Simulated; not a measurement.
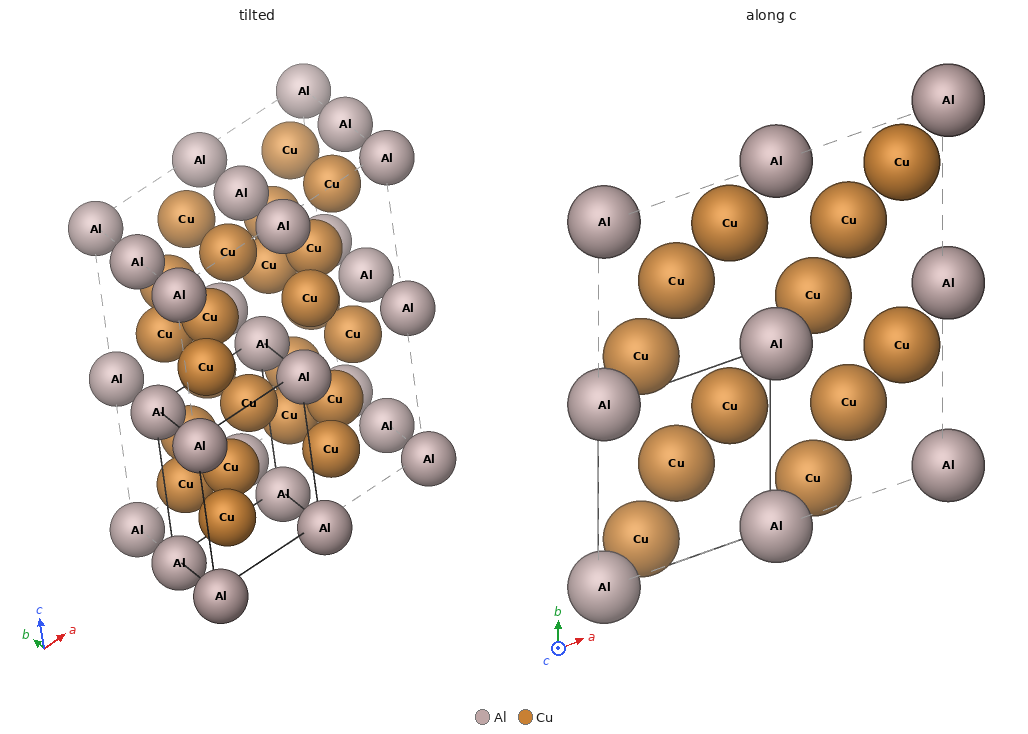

View slightly off an axis and along the c axis, drawn as a spheres-only model. A block of 2×2×2 cells is shown, with one simulation cell in solid outline.

Here is the input:
```yaml
crystal:
  lattice:
    - [0.0, 2.883470478, 2.883470478]
    - [2.883470478, 0.0, 2.883470478]
    - [2.883470478, 2.883470478, 0.0]
  atoms:
    - { symbol: Al, position: [0.0332014532, 0.004889574, -0.052858871] }
    - { symbol: Cu, position: [0.4539372883, 0.5431873661, 0.4917778582] }
    - { symbol: Cu, position: [0.2493481058, 0.1968145522, 0.329325774] }
    - { symbol: Cu, position: [0.7635131527, 0.7551085076, 0.7317552388] }
basis:
  ecutwfc: 420
kpoints:
  mp_grid: { grid: [10, 10, 10] }
hamiltonian:
  xc: pbesol
scf:
  occupations: { method: gaussian, width: 0.15 }
output:
  forces: true
  stress: true
  eigenvalues: true
```
Run as:
```sh
dft run input.yaml --threads 2 --pin off --max-ram 5120MiB --backend cpu --events-out ev --progress --plain --runs-dir out
```

The numbers come from DFT PBEsol, scalar-relativistic, plane waves, PAW, using a plane-wave cutoff of 420 eV, a 10×10×10 k-point grid, Gaussian smearing of 0.15 eV, no spin polarisation.

### How large a gap does the method give, if there is one?

No gap: in this calculation bands cross the Fermi level.

### What is the pressure at this volume?

The computed pressure is 10.6 GPa (compressed: it would expand). The stress isn't hydrostatic: its largest component is 12.3 GPa in size.

Starting structure: a structure listed in the Materials Project. The cell was then strained or its atoms displaced on purpose. It went into a calculation with the program.

At this level of theory the run's own cell isn't at rest (compressed, at 11 GPa and forces up to 4.5 eV/Å), so its distances can differ from those at equilibrium, the more so the softer the solid.

Time and hardware: a run of the PBEsol single point behind this (4 atoms in its input) took 29 s of wall time on 2 threads of Intel Xeon Platinum 8488C (Sapphire Rapids), with a peak memory of 0.9 GiB. The host was shared, and the program was a development build.
